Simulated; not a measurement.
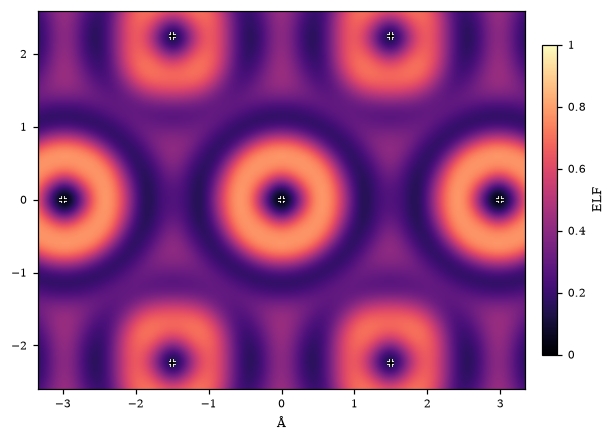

The electron localisation function on a plane through atoms (crosses mark nuclei in the plane).

All numbers below come from DFT r2SCAN, scalar-relativistic, plane waves, PAW.

Candidates:
A. CuSe2, a = 5.04 Å, b = 6.18 Å, c = 3.77 Å, α = 90.00°, β = 90.00°, γ = 90.00°. Space group Pnnm; computed without spin polarisation.
B. AlCu, a = 3.00 Å, b = 4.24 Å, c = 4.24 Å, α = 90.00°, β = 90.00°, γ = 90.00°. Space group Amm2; a structure from a database of computed crystals, not necessarily the ambient phase; changed on purpose from its base cell (atom 1 (Al) moved by (-0.150, -0.150) A along y and z); not relaxed (largest force 0.9 eV/Å); computed pressure about −3 GPa in this cell; computed without spin polarisation.
C. NbRu, a = 2.99 Å, b = 2.99 Å, c = 3.34 Å, α = 90.00°, β = 90.00°, γ = 90.00°. Space group P4/mmm; computed pressure about 15 GPa in this cell; computed without spin polarisation.

### Which candidate gave the map?

Candidate C: NbRu on the (011) plane of the conventional cell, which holds Nb and Ru. Nb–Ru (2.70 Å): the ELF is about 0.25 at the midpoint: no shared electron pair shows on this line. Ru–Ru (2.99 Å): the ELF is about 0.40 at the midpoint.

Timing: 3 timed runs behind this (inputs of 2 to 6 atoms) needed 65 s to 6.8 min of wall time each, on one thread of Arm Neoverse V2. Launch command: `dft run input.yaml --threads 1 --pin off --max-ram 2560MiB --backend cpu --events-out ev --progress --plain --runs-dir out`. The hosts were shared, so the times are rough. The program was a development build.
